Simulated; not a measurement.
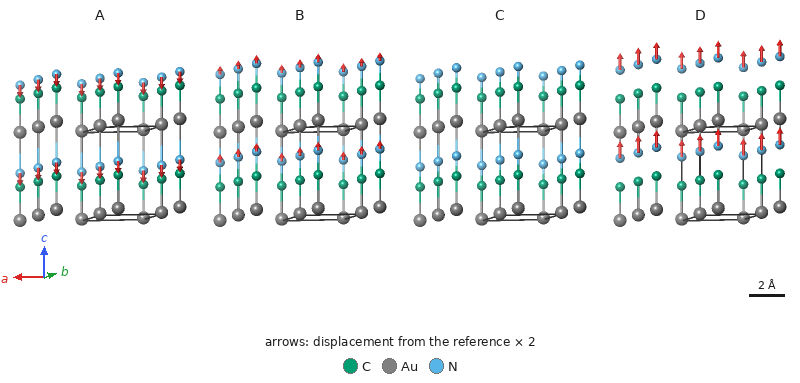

A crystal of AuCN (P6mm): the whole N sublattice is shifted rigidly, towards the nearest copy of atom 1 (C) at 1.167 Å, all else fixed. A ball-and-stick model of the cell of the calculation, repeated 2 × 2 × 2 with one cell outlined, seen from a free direction. Red arrows: displacements from the reference.

Level of theory: DFT LDA, scalar-relativistic, plane waves, PAW. (plane-wave cutoff 420 eV; k-point mesh 9 × 9 × 6; occupations gaussian; smearing width 0.05 eV; no spin polarisation). Energies (free energies at the smearing named) are counted from the cell as listed in its source, which wasn't relaxed.

Q: Rank the frames from lowest to highest energy.

A: Lowest first: C (the displacement 0.00 Å, 0.00 eV/cell), B (the displacement −0.25 Å, 2.56 eV/cell), D (the displacement −0.50 Å, 8.48 eV/cell), A (the displacement 0.375 Å, 18.82 eV/cell). Over the whole scan: of the computed points the lowest is at the displacement 0.00 Å, 0.00 eV/cell. At the ends of the scan the energy is 8.48 eV/cell (−0.50 Å) and 18.82 eV/cell (0.375 Å). At the highest point the shortest interatomic distance is 0.79 Å, against 1.17 Å in the reference. The distortion keeps the space group P6mm. The band gap on the mesh, 1.92 eV in the reference, closes at −0.50 Å.

Time and hardware: 5 of the runs behind this (LDA single point; inputs of 3 atoms) took 4 to 4.7 s of wall time each (median 4.3 s), on one thread (processor not recorded). The program was a development build.
